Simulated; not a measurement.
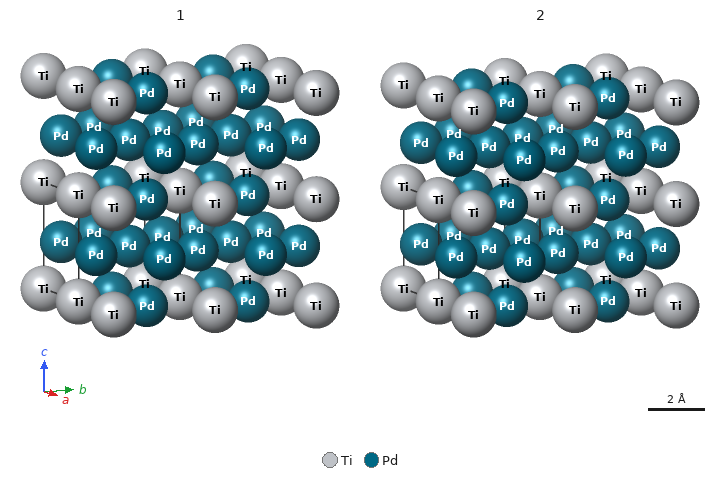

Two geometries of solid TiPd3 (set up in Pm-3m): one is the relaxed structure, the other was perturbed away from it. A spheres-only model of the cell of the calculation, repeated 2 × 2 × 2 with one cell outlined, seen slightly off an axis.

These are results of DFT PBEsol, scalar-relativistic, plane waves, PAW, not measurements. Set-up: plane-wave cutoff 420 eV; k-point mesh 14 × 14 × 14; occupations gaussian; smearing width 0.1 eV; no spin polarisation.

**Which one is perturbed?**

Structure 2 is the perturbed one. Strain along c alone, −4.5 %, is applied. Symmetry leaves the atoms no freedom, so this is a single point. It costs 29.9 meV per atom. The pressure goes from 0.0 to 10.9 GPa. The principal stresses (compression positive) are 15.4 GPa along c and 8.7 GPa across it. All forces vanish by symmetry. Both are metals. Some distances before and after: Pd–Ti 2.735 → 2.674 to 2.735 Å, Pd–Pd 2.735 → 2.674 to 2.735 Å. The space group (tolerance 0.01 Å) goes from Pm-3m (No. 221) to P4/mmm (No. 123).

Cost: of two of the runs behind this (PBEsol single point; inputs of 4 atoms), the shorter took 9.6 s of wall time and the longer 33 s, on one thread of Arm Neoverse V2. The hosts were shared, and the program was a development build.
